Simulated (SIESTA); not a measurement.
**SiO2: 7 runs along one coordinate**

System: SiO2 (P6₂22, 9 atoms in the cell).
Method: Kohn-Sham DFT of a periodic cell, PBEsol, PseudoDojo 0.4 standard, converted to PSML, no spin polarisation (SIESTA 5.4.2).

The 7 runs differ only in the geometry, by an even scaling of the cell at fixed fractional positions. The structure derives from a Materials Project entry.

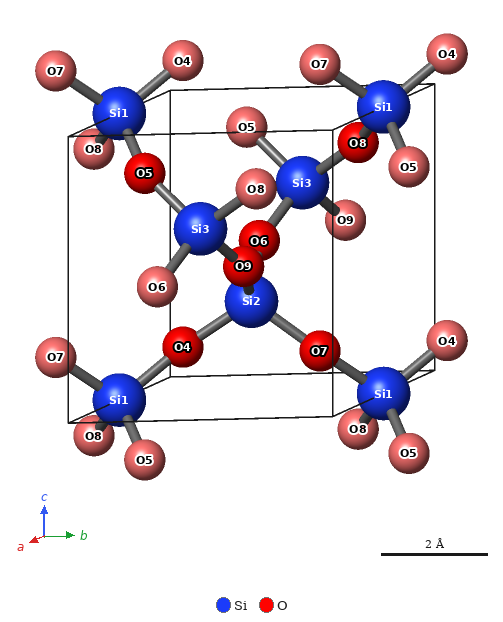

Figure 1. The structure of run 4 (ball-and-stick view of the cell of the calculation, seen slightly off an axis; neighbours outside the cell are drawn fainter; atoms are numbered from 1 in the order of the input). An atom can appear more than once, as a periodic image.

### Input of run 4
```
SystemName                      SiO2
SystemLabel                     SiO2
NumberOfSpecies                 2
NumberOfAtoms                   9
%block ChemicalSpeciesLabel
  1  14 Si
  2   8 O
%endblock ChemicalSpeciesLabel

LatticeConstant                 1.0 Ang
%block LatticeVectors
     5.0610887587     0.0000000000     0.0000000000
    -2.5305443793     4.3830314358     0.0000000000
     0.0000000000     0.0000000000     5.5405014100
%endblock LatticeVectors
AtomicCoordinatesFormat         Fractional
%block AtomicCoordinatesAndAtomicSpecies
     0.5000000000     0.0000000000     0.0000000000  1  Si
     0.5000000000     0.5000000000     0.3333333333  1  Si
     0.0000000000     0.5000000000     0.6666666667  1  Si
     0.4172565700     0.2086282850     0.1666666667  2  O
     0.7913717150     0.2086282850     0.8333333333  2  O
     0.2086282850     0.4172565700     0.5000000000  2  O
     0.5827434300     0.7913717150     0.1666666667  2  O
     0.2086282850     0.7913717150     0.8333333333  2  O
     0.7913717150     0.5827434300     0.5000000000  2  O
%endblock AtomicCoordinatesAndAtomicSpecies

%block kgrid.MonkhorstPack
    4   0   0  0.0
    0   4   0  0.0
    0   0   4  0.0
%endblock kgrid.MonkhorstPack
XC.Functional                   GGA
XC.Authors                      PBEsol
PAO.BasisSize                   DZP
PAO.EnergyShift                 0.003 Ry
Mesh.Cutoff                     800 Ry
OccupationFunction              FD
ElectronicTemperature           0.05 eV
MaxSCFIterations                120
SCF.MustConverge                false
SCF.Mixer.Method                Pulay
SCF.Mixer.Weight                0.25
SCF.Mixer.History               8
SCF.DM.Tolerance                5.0e-05
SCF.H.Tolerance                 1.0e-03 eV
WriteForces                     true
Charge.Mulliken                 end
```

Command:
```bash
siesta < SiO2.fdf > SiO2.out 2>&1
```

Lattice vectors (Å) and fractional positions of run 4:
```
   5.061089    0.000000    0.000000
  -2.530544    4.383031    0.000000
   0.000000    0.000000    5.540501
Si  0.500000  0.000000  0.000000
Si  0.500000  0.500000  0.333333
Si  0.000000  0.500000  0.666667
O   0.417257  0.208628  0.166667
O   0.791372  0.208628  0.833333
O   0.208628  0.417257  0.500000
O   0.582743  0.791372  0.166667
O   0.208628  0.791372  0.833333
O   0.791372  0.582743  0.500000
```

Run 6 differs from it as follows:
```diff
-     5.0610887587     0.0000000000     0.0000000000
-    -2.5305443793     4.3830314358     0.0000000000
-     0.0000000000     0.0000000000     5.5405014100
+     5.1276896694     0.0000000000     0.0000000000
+    -2.5638448347     4.4407095164     0.0000000000
+     0.0000000000     0.0000000000     5.6134111054
```

### Results, with one run withheld

```tsv
run	volume per atom (Å³)	free energy per atom, from the lowest run given (meV)	pressure (GPa)	gap on the mesh (eV)
1	12.837	59.11	17.45	6.14
2	13.110	33.50	12.69	6.04
3	13.383	15.59	8.40	5.92
4	13.656	4.65	4.52	5.79
5	13.929	0.00	1.02	5.65
6	14.202	?	?	?
7	14.475	7.24	−5.07	5.34
```

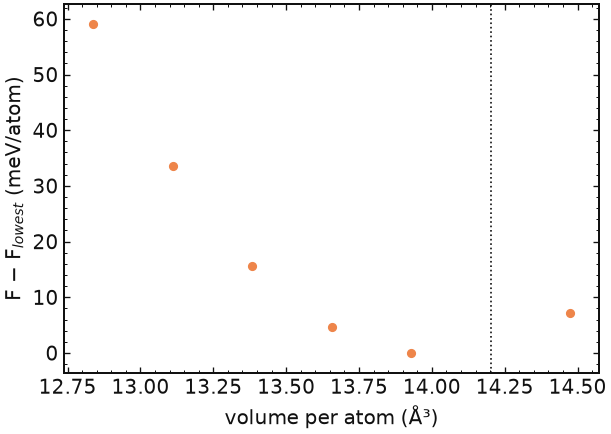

Figure 2. Free energy per atom of the runs given; the dotted line marks run 6.

What should run 6 give?

A cubic polynomial in V^(−2/3) (the Birch–Murnaghan form), fitted to the 6 runs given, misses them by under 0.01 meV per atom. With x = V^(−2/3) − 0.17597 Å⁻², it reads F = 8.229 + 4337.2 x + 5.5486e+05 x² + 2.0873e+05 x³ (meV per atom). At run 6 it gives 1.04 meV per atom, and the run itself gives 1.02. The slope of the fit gives a pressure −dF/dV of −2.17 GPa there, and the run prints −2.16 GPa. The fit has its minimum at 14.012 Å³ per atom, where V d²F/dV² gives 166 GPa. Cell shape and fractional positions are held, so this is the stiffness under even scaling; the relaxed bulk modulus wasn't computed. The gap on the mesh goes, without turning, from 6.14 eV in run 1 to 5.34 eV in run 7; run 6 has 5.50 eV. These are gaps of this functional on this mesh, which can miss the band edges; they aren't the measured gap.

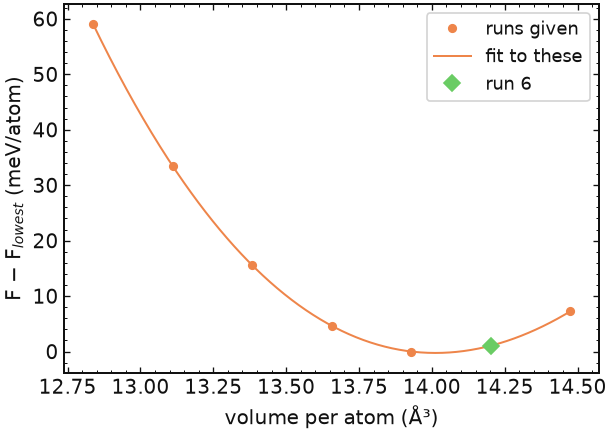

Figure 3. The fit and the withheld run.

### Some lines of the output (run 6)
```
[...]
outcell: Cell volume (Ang**3)        :    127.8206
stepf: Fermi-Dirac step function
siesta: Etot    =     -3035.709155
siesta: FreeEng =     -3035.709155
        iscf     Eharris(eV)        E_KS(eV)     FreeEng(eV)     dDmax    Ef(eV) dHmax(eV)
siesta: E_KS(eV) =            -3045.4164
siesta: E_KS - E_eggbox =     -3045.4164
siesta: Etot    =     -3045.416398
siesta: FreeEng =     -3045.416398
siesta:         Fermi =      -5.529114
siesta: Cell volume =        127.820628 Ang**3
    Orbital volume contribution        =           5.080485 eV
```

Notes: Points of doubt noted for this run: mulliken charges of long orbitals. With a small basis of atomic orbitals these values can differ much from converged plane-wave results.

Time and hardware: 7 timed runs behind this (PBEsol single point; inputs of 9 atoms) took 82 to 91 s of wall time each (median 87 s), on one thread of Arm Neoverse V2. Launch command of the longest: `siesta SiO2.fdf > SiO2.out 2>&1`. The hosts were shared with other jobs, which can slow a run.
